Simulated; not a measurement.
## Band-structure calculation, with input and output: Y

The run: band-structure calculation of Y (Fm-3m, 1 atom in the cell). Method and program: DFT, LDA, all-electron LAPW, scalar-relativistic, no spin polarisation.

The structure derives from an entry of the Crystallography Open Database. Figures and captions count atoms from 1; the log counts them from 0 in places.

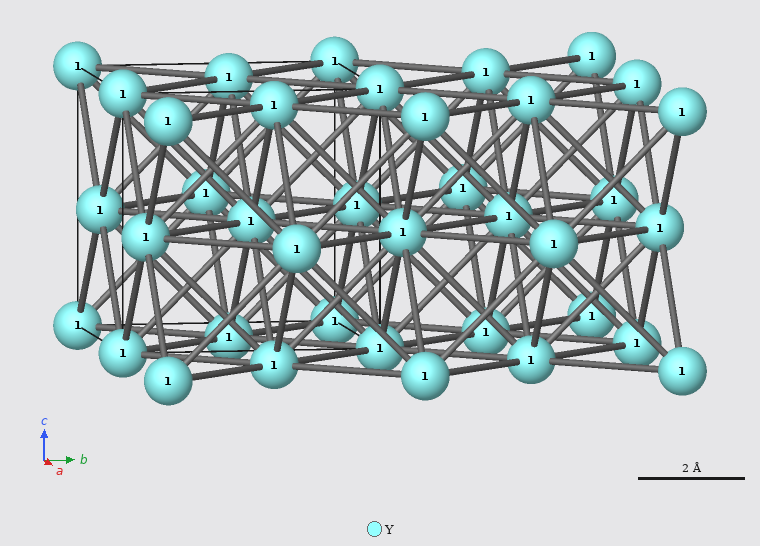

Figure 1. The input geometry (ball-and-stick view of the cell 4 times as large as that of the calculation, set on its symmetry axes, repeated 2 × 2 × 1, seen slightly off an axis; atoms are numbered from 1 in the order of the input). Near neighbours in the crystal (not all of them lie inside the picture): Y has 12 Y at 3.51 Å.

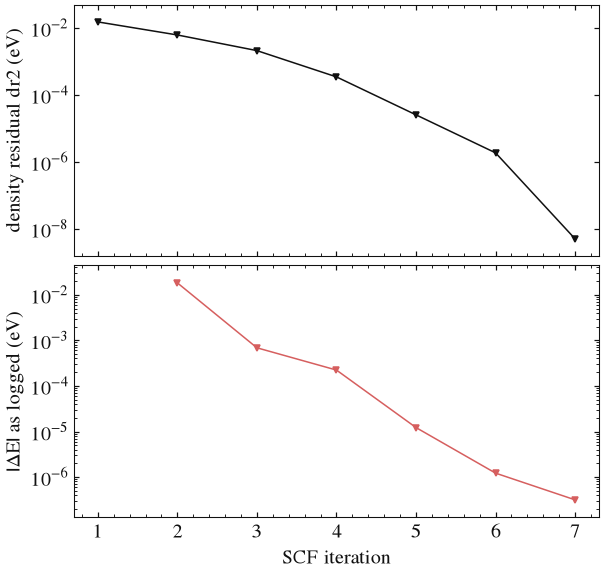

Figure 2. Convergence of the self-consistent field: density residual dr2 and size of the energy change against the SCF iteration. The residual falls at every step.

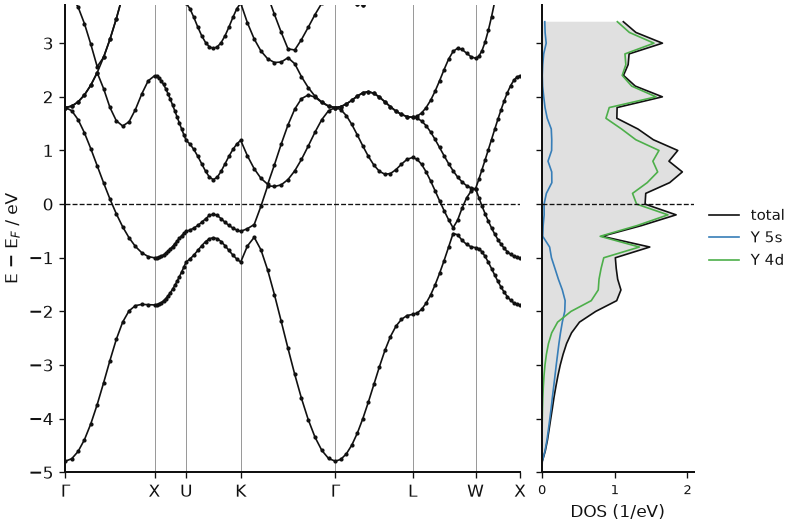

Figure 3. Band structure along Γ–X–U–K–Γ–L–W–X and density of states (projected on atomic shells), with energies from the Fermi level. Bands cross the Fermi level: a metal at this level of theory.

These pictures come from the run below.

**Input file**
```yaml
crystal:
  lattice:
    - [0.0, 2.485, 2.485]
    - [2.485, 0.0, 2.485]
    - [2.485, 2.485, 0.0]
  atoms:
    - { symbol: "Y", position: [0.0, 0.0, 0.0] }
kpoints:
  mp_grid: { grid: [13, 13, 13] }
  band_path:
    path:
      - [0.0, 0.0, 0.0]
      - [0.5, 0.0, 0.5]
      - [0.625, 0.25, 0.625]
      - [0.375, 0.375, 0.75]
      - [0.0, 0.0, 0.0]
      - [0.5, 0.5, 0.5]
      - [0.5, 0.25, 0.75]
      - [0.5, 0.0, 0.5]
    npoints: 14
scf:
  occupations: { method: fermi_dirac, width: 0.05 }
hamiltonian:
  xc: lda
  pseudopotentials: { kind: all_electron, lapw: { basis_error: 0.001 } }
output:
  forces: true
  stress: true
  eigenvalues: true
  populations: true
  dos: { projected: true, de: 0.2, e_range: [-14, 8] }
```

Launched with:
```bash
dft run input.yaml --threads 1 --pin off --max-ram 3072MiB --backend cpu --events-out ev --progress --plain --runs-dir out
```

**Output**
```
Y: projections on atomic orbitals take those of the free atom 1s2 2s2 2p6 3s2 3p6 3d10 4s2 4p6 4d1 5s2, of charge +0.00 (hamiltonian.pseudopotentials.projection_atoms)
LAPW: plane waves up to 5.990 Å⁻¹, error target 1.0e-3 eV per atom; small_component_spin mean_spin; Y in spheres of 1.757 Å, 21 of its electrons in bands, Dirac shells [] (how accurate: hamiltonian.pseudopotentials.lapw.basis_error, Limitations)
Engine: dft, x86_64-unknown-linux-gnu
Pseudopotentials: kind: all_electron
Pseudopotential: Y, LAPW, valence charge 21, lapw/all_electron/scalar/gaussian/Y, Koelling and Harmon's equation, gaussian nucleus
Functional definition: SPW92
  exchange = slater_x
  correlation = pw_c
Crystal: 1 atoms, lattice volume = 30.691 Å³
Basis set: ecut = 136.72068844344452 eV, 113 PW (Γ), exchange–correlation at level 2
Bands: 15, of which v1, the nominal top of the filled ones, is band 11 counted from 1 (10 counted from 0)
Symmetry: 48 space group operations
Space group: Fm-3m (ITA 225), of the structure as read, at distance tolerance 3.1e-5 Å
k-points: 84 of 2197
Non-local potential: Y, projectors of the file, none
Initial density: superposition of atomic densities (chi_scale 0.1, normalization cell)
Initial wavefunctions: plane waves of lowest kinetic energy (no species holds an atomic orbital)
Functional: x = slater, c = lda
iter 1 solved again at ethr=7.11e-5 eV; its pass at ethr=1.00e-1 eV (dr2=1.49e-2 eV) is discarded
SCF iter   1: F=—  HF=-92016.343292 eV  |F-HF|=—  |Δ(HF+E_count)|=         —  Δρ=6.82e-3  dr2=1.52e-2  ethr=7.11e-5  ⟨swp⟩=3.2  Hψ=8755  notcnv=0
preconditioner: auto → Kerker (q_TF=auto, 2.561 Å⁻¹)  [metal: Δε(μ)=0.006 eV  Ē_g=4.670 eV  σ=0.050 eV  W_gap=0.03  n_scr=14 (ndim 8)  ℏωp=11.6 eV  f_vac=0.000  D(μ)=1.40/eV (n_scr^D=14)]
SCF iter   2: F=—  HF=-92016.325027 eV  |F-HF|=—  |Δ(HF+E_count)|=   1.83e-2  Δρ=4.16e-3  dr2=6.19e-3  ethr=7.11e-5  ⟨swp⟩=2.0  Hψ=3680  notcnv=0
SCF iter   3: F=—  HF=-92016.324340 eV  |F-HF|=—  |Δ(HF+E_count)|=   6.87e-4  Δρ=2.25e-3  dr2=2.11e-3  ethr=2.95e-5  ⟨swp⟩=2.0  Hψ=3678  notcnv=0
SCF iter   4: F=—  HF=-92016.324564 eV  |F-HF|=—  |Δ(HF+E_count)|=   2.23e-4  Δρ=8.13e-4  dr2=3.46e-4  ethr=1.00e-5  ⟨swp⟩=2.0  Hψ=3678  notcnv=0
iter 5 solved again at ethr=1.21e-7 eV; its pass at ethr=1.65e-6 eV (dr2=2.55e-5 eV) is discarded
SCF iter   5: F=—  HF=-92016.324576 eV  |F-HF|=—  |Δ(HF+E_count)|=   1.22e-5  Δρ=2.36e-4  dr2=2.54e-5  ethr=1.21e-7  ⟨swp⟩=2.0  Hψ=6180  notcnv=0
SCF iter   6: F=—  HF=-92016.324575 eV  |F-HF|=—  |Δ(HF+E_count)|=   1.22e-6  Δρ=7.84e-5  dr2=1.86e-6  ethr=1.21e-7  ⟨swp⟩=2.0  Hψ=3678  notcnv=0
SCF iter   7: F=-92016.324575 eV  HF=-92016.324575 eV  |F-HF|=1.85e-9  |Δ(HF+E_count)|=   3.16e-7  Δρ=5.12e-6  dr2=4.99e-9  ethr=8.86e-9  ⟨swp⟩=2.0  Hψ=3678  notcnv=0
SCF 1 converged in 7 iterations: F = -92016.324575 eV  dr2 = 4.99e-9
NSCF: frozen V_eff on 99 k-points
SCF converged after 7 iterations
Free energy (F): -92016.324575 eV
Harris-Foulkes:  -92016.324575 eV  (|F-HF|=1.85e-9)
Internal energy: -92016.312703 eV  (E = F + TS)
E sigma→0 (E₀):  -92016.318639 eV
Entropy (-TS):   -0.011872 eV (-11.872 meV/atom)
Fermi energy:    11.476505 eV
--- Per-component energies (eV) ---
  E_band       = -1437.518711
  E_kinetic    = 94863.131527
  E_xc         = -2880.624178
  E_electrostatic = -183998.820051  (all electrons and nuclei)
  E_smearing   = -0.011872  (= −TS)
  E_closure    = 0.000000  (closes the sum)
  E_atoms      = -92011.218352  (free atoms, spherical and without spin; not in F)
  Σ components = -92016.324575   (vs F -92016.324575, Δ=0.00e0)
  Basis errors (estimates in eV, not in F): energy 1.0e-4 per atom: plane waves 9.1e-5 (6.9e-5 summed), levels above the bands 1.3e-64, relativity 1.2e-9, radial functions 1.2e-5, core shells 1.2e-7; eigenvalues (radial functions only) 9.1e-7; not estimated: angular momenta, meshes, grids; target (lapw.basis_error) 1.0e-3; muffin-tin radii Y 1.757 Å
--- Forces (eV/Å), atoms counted from 1 ---
  atom   1  Y      0.00000000     0.00000000    -0.00000000
  max |Σ_I F_I| component: 2.26e-32 eV/Å
--- Stress (GPa, compression-positive) ---
       -1.736679       0.000000       0.000000
        0.000000      -1.736679       0.000000
        0.000000       0.000000      -1.736679
  P = ⅓ Tr σ = -1.7367 GPa (-17.367 kbar)
--- Band table (eV; the first three rows and the last of 84) ---
  k-point 0: bands = ["-134.0893", "-134.0893", "-134.0872", "-134.0872", "-134.0872", "-30.9170", "-10.6107", "-10.6107", "-10.6107", "6.6842", "13.2771", "13.2771", "13.2771", "15.4227", "15.4227"]
  k-point 1: bands = ["-134.0893", "-134.0893", "-134.0872", "-134.0872", "-134.0872", "-30.9121", "-10.6534", "-10.6160", "-10.6160", "6.8414", "13.1039", "13.3514", "13.3514", "15.3385", "15.3385"]
  k-point 2: bands = ["-134.0893", "-134.0893", "-134.0872", "-134.0872", "-134.0872", "-30.8986", "-10.7699", "-10.6306", "-10.6306", "7.2869", "12.7009", "13.5121", "13.5121", "15.2026", "15.2026"]
  k-point 83: bands = ["-134.0893", "-134.0893", "-134.0872", "-134.0872", "-134.0872", "-30.8034", "-11.0967", "-11.0377", "-10.8602", "10.6720", "11.5951", "11.8644", "14.3027", "17.2797", "18.7989"]
--- Löwdin populations: 1 site ---
  site symbol       q [e]
     0      Y     38.9610
  spilling = 0.000999 (of n_electrons = 39.000000)
```

**File dos.tsv**
```
# E-E_F[eV]	g_bin_mean(E)[states/eV]	N(E)
# format = dft-dos/2
# fermi_ev = 11.476505
# fermi_mp_grid = 13 13 13
# fermi_mp_shift = 0 0 0
# tetrahedron_fermi_ev = 11.469248
# g_bin_mean(E): the states in a bin one row spacing wide, centred on E, divided by that spacing. States that the method places at a single energy (under output.dos.method: tetrahedron, those of a tetrahedron whose four corners have one energy) are counted whole in the row whose bin holds that energy (on the edge of two bins, in the lower row). The sum of g_bin_mean over a run of rows, times the row spacing, is the number of states from half a spacing under the first of them to half a spacing over the last (a plain sum, not the trapezoid rule).
-14.000000	0.000000e0	1.800000e1
-13.800000	0.000000e0	1.800000e1
-13.600000	0.000000e0	1.800000e1
-13.400000	0.000000e0	1.800000e1
-13.200000	0.000000e0	1.800000e1
-13.000000	0.000000e0	1.800000e1
-12.800000	0.000000e0	1.800000e1
-12.600000	0.000000e0	1.800000e1
-12.400000	0.000000e0	1.800000e1
-12.200000	0.000000e0	1.800000e1
-12.000000	0.000000e0	1.800000e1
-11.800000	0.000000e0	1.800000e1
-11.600000	0.000000e0	1.800000e1
-11.400000	0.000000e0	1.800000e1
-11.200000	0.000000e0	1.800000e1
-11.000000	0.000000e0	1.800000e1
-10.800000	0.000000e0	1.800000e1
-10.600000	0.000000e0	1.800000e1
-10.400000	0.000000e0	1.800000e1
-10.200000	0.000000e0	1.800000e1
-10.000000	0.000000e0	1.800000e1
-9.800000	0.000000e0	1.800000e1
-9.600000	0.000000e0	1.800000e1
-9.400000	0.000000e0	1.800000e1
-9.200000	0.000000e0	1.800000e1
-9.000000	0.000000e0	1.800000e1
-8.800000	0.000000e0	1.800000e1
-8.600000	0.000000e0	1.800000e1
-8.400000	0.000000e0	1.800000e1
-8.200000	0.000000e0	1.800000e1
-8.000000	0.000000e0	1.800000e1
-7.800000	0.000000e0	1.800000e1
-7.600000	0.000000e0	1.800000e1
-7.400000	0.000000e0	1.800000e1
-7.200000	0.000000e0	1.800000e1
-7.000000	0.000000e0	1.800000e1
-6.800000	0.000000e0	1.800000e1
-6.600000	0.000000e0	1.800000e1
-6.400000	0.000000e0	1.800000e1
-6.200000	0.000000e0	1.800000e1
-6.000000	0.000000e0	1.800000e1
-5.800000	0.000000e0	1.800000e1
-5.600000	0.000000e0	1.800000e1
-5.400000	0.000000e0	1.800000e1
-5.200000	0.000000e0	1.800000e1
-5.000000	0.000000e0	1.800000e1
-4.800000	2.765540e-3	1.800000e1
-4.600000	4.505573e-2	1.800442e1
-4.400000	7.470019e-2	1.801623e1
-4.200000	9.742211e-2	1.803378e1
-4.000000	1.199457e-1	1.805537e1
-3.800000	1.430348e-1	1.808177e1
-3.600000	1.649421e-1	1.811249e1
-3.400000	1.907028e-1	1.814796e1
-3.200000	2.186035e-1	1.818888e1
-3.000000	2.504148e-1	1.823560e1
-2.800000	2.896714e-1	1.828939e1
-2.600000	3.375994e-1	1.835189e1
-2.400000	4.056930e-1	1.842539e1
-2.200000	5.152273e-1	1.851625e1
-2.000000	7.386020e-1	1.863867e1
-1.800000	1.026644e0	1.881364e1
-1.600000	1.085141e0	1.903243e1
-1.400000	1.040226e0	1.924549e1
-1.200000	1.020448e0	1.945233e1
-1.000000	1.008039e0	1.965032e1
-0.800000	1.481790e0	1.988558e1
-0.600000	8.245701e-1	2.014078e1
-0.400000	1.368973e0	2.033894e1
-0.200000	1.843894e0	2.068544e1
0.000000	1.417087e0	2.101022e1
0.200000	1.426278e0	2.126984e1
0.400000	1.754995e0	2.159364e1
0.600000	1.929531e0	2.198693e1
0.800000	1.745349e0	2.233295e1
1.000000	1.866610e0	2.271275e1
1.200000	1.530871e0	2.304662e1
1.400000	1.318974e0	2.333183e1
1.600000	1.028939e0	2.357233e1
1.800000	1.032542e0	2.375711e1
2.000000	1.654791e0	2.401131e1
2.200000	1.282407e0	2.434307e1
2.400000	1.120078e0	2.456707e1
2.600000	1.184289e0	2.479499e1
2.800000	1.197430e0	2.502242e1
3.000000	1.655936e0	2.532830e1
3.200000	1.290668e0	2.562317e1
3.400000	1.118281e0	2.586163e1
3.600000	9.614162e-1	2.606898e1
3.800000	8.813016e-1	2.624895e1
4.000000	1.011184e0	2.643829e1
4.200000	9.964928e-1	2.664122e1
4.400000	1.029103e0	2.684125e1
4.600000	1.118530e0	2.705528e1
4.800000	1.219616e0	2.728865e1
5.000000	1.494277e0	2.754660e1
5.200000	1.879886e0	2.789809e1
5.400000	1.589264e0	2.826650e1
5.600000	1.283880e0	2.853500e1
5.800000	1.246066e0	2.879075e1
6.000000	9.342705e-1	2.899875e1
6.200000	1.393413e0	2.922429e1
6.400000	1.337201e0	2.953428e1
6.600000	7.591413e-1	2.972880e1
6.800000	5.140910e-1	2.985265e1
7.000000	3.027785e-1	2.993497e1
7.200000	1.575869e-1	2.997905e1
7.400000	4.133939e-2	3.000000e1
7.600000	0.000000e0	3.000000e1
7.800000	0.000000e0	3.000000e1
8.000000	0.000000e0	3.000000e1
```

**File populations.tsv**
```
# site	symbol	l	j	q
# orbitals = lowdin
# n_electrons = 39.000000
# spilling = 0.000999
# projection_atom_Y: 1s2 2s2 2p6 3s2 3p6 3d10 4s2 4p6 4d1 5s2
0	Y	0_1S	-	1.999996
0	Y	0_2S	-	1.999864
0	Y	0_3S	-	1.997413
0	Y	0_4S	-	1.951266
0	Y	0_5S	-	0.802840
0	Y	1_2P	-	5.999997
0	Y	1_3P	-	5.999854
0	Y	1_4P	-	5.963803
0	Y	2_3D	-	9.999956
0	Y	2_4D	-	2.246033
```

**Results in brief**

| quantity | value |
| --- | --- |
| outcome | converged |
| space group (tolerance 0.01 Å) | Fm-3m (225) |
| electrons in bands | 21 |
| free energy | −92016.3246 eV |
| Fermi energy | 11.477 eV |
| pressure | −1.74 GPa |
| electronic character | metal |
| largest force (length of the vector) | under 0.001 eV/Å |
| hardware | 1 thread of Intel Xeon (Granite Rapids), 64 GiB of memory available, shared host |
| wall time | 5.1 s |
| peak memory | 0.29 GiB |
